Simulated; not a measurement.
**CO₂: density, localisation and related maps**

```
CELL_PARAMETERS angstrom
3.51610 0.00000 0.00000
0.00000 3.51610 0.00000
0.00000 0.00000 4.10430
ATOMIC_POSITIONS crystal
C 0.00000 0.00000 0.00000
C 0.50000 0.50000 0.50000
O 0.23000 0.23000 0.00000
O 0.27000 0.73000 0.50000
O 0.77000 0.77000 0.00000
O 0.73000 0.27000 0.50000
```

Space group P4₂/mnm.

Computed with DFT LDA, plane waves, PAW.

The density is the valence pseudo-density of a PAW calculation; it isn't the true density close to the nuclei.

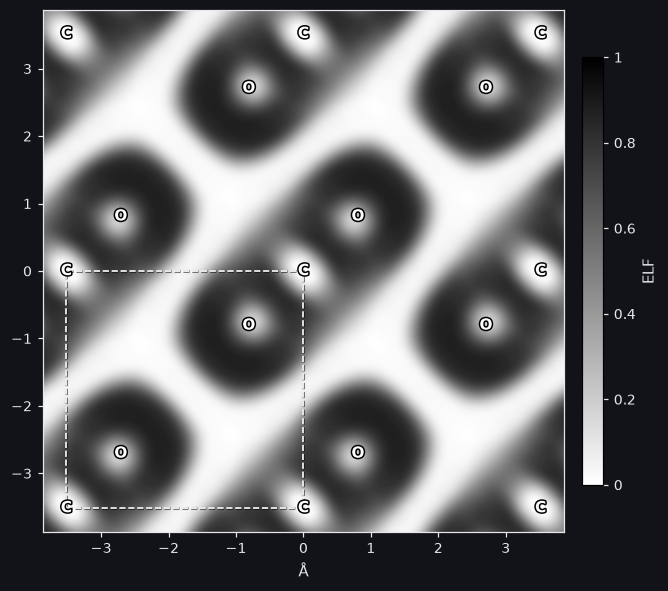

Figure 1. ELF on the (001) plane of the conventional cell.

**What does the map show?**

Atoms in the plane: C and O. C–O (1.14 Å): the ELF peaks at about 0.80 between the atoms (inside overlapping PAW spheres, so only a guide); a short, multiple covalent bond.

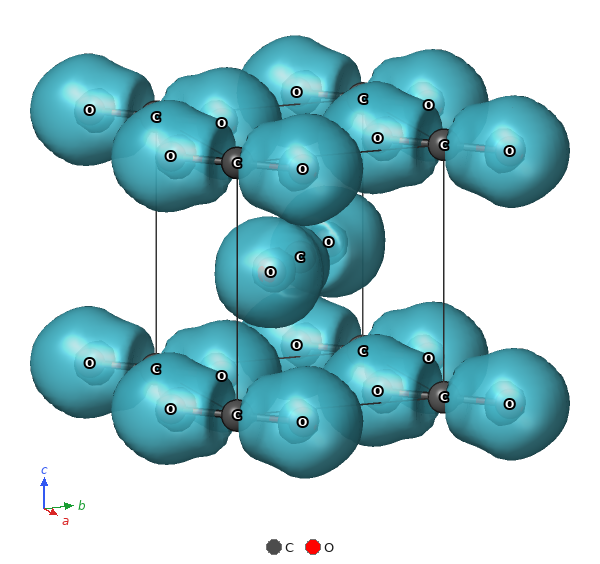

Figure 2. Isosurface of the electron localisation function at 0.65 (cyan), seen slightly off an axis. Only the valence region is drawn (cores and ρ < 0.01 e/Å³ removed). Sticks mark near contacts.

**Describe the localisation domains.**

The ELF exceeds this value in four regions on O in which the atom's valence shell and bonds are merged, counted in one cell of 6 atoms. Regions shared between cells count once.

**Does the calculation make it a metal, or give it a gap?**

It is gapped, with a Kohn–Sham gap of 5.7 eV at the computed k-points (the band edges may lie off the mesh, which would make the gap smaller).

Run time: the run behind this (6 atoms in its input) took 2.2 s on one thread of Arm Neoverse V1. The host was shared with other jobs. The program was a development build.
